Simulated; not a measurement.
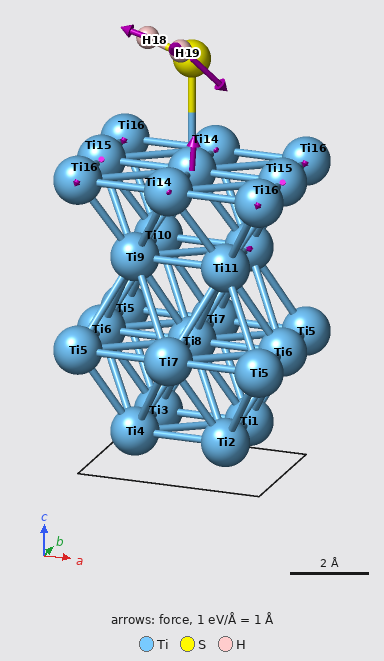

Starting geometry of a slab of composition Ti₁₆H₂S (cut from the Im-3m phase) with the computed forces as purple arrows. A ball-and-stick model of the cell of the calculation, outlined in the plane, without the vacuum (origin shifted), seen slightly off an axis.

Case: H2S put at a top Ti site. The slab is the (1 1 0) face of Ti with H2S on it. 8 atoms are held fixed.

Method: DFT PBE+D3(BJ), scalar-relativistic, plane waves, PAW. Set-up: plane-wave cutoff 420 eV; k-point mesh 6 × 6 × 1; occupations gaussian; smearing width 0.1 eV; no spin polarisation; dipole correction; atoms relaxed in a fixed cell; force threshold 0.03 eV/Å; at most 70 steps.

### Is this structure relaxed? If not, where do the atoms go?

It isn't relaxed: the largest force vector, on the S atom, is 1.41 eV/Å. The final displacements have little in common with the starting forces (cosine between the two patterns 0.22). Over 8 accepted moves (9 points after the start) the energy falls by 0.593 eV per cell of the calculation. Largest force component left free by the constraints: 0.96 eV/Å at the start, 0.007 eV/Å at the end. The line search rejected the trial step at point 8 of the run, counted from 0. The atom that moves furthest is a Ti atom (0.60 Å at 35° to the normal (+c side)). By element the largest moves are Ti 0.60 Å, H 0.34 Å, S 0.28 Å. The cell doesn't change. Some distances before and after: Ti–Ti 3.114 → 3.730 Å, Ti–Ti 3.195 → 3.716 Å, Ti–Ti 3.195 → 2.735 Å, Ti–Ti 3.195 → 3.635 Å. Bond angles that change, for instance: Ti–S–H 109.8° → 95.0°, Ti–S–H 109.8° → 95.7°. The run took 13 min on 4 threads of Arm Neoverse V1 (shared host), peak memory 2.7 GiB.

Limits of the set-up: the periodic images lie only 5.5 Å apart, so the values are limited by the cell's size.
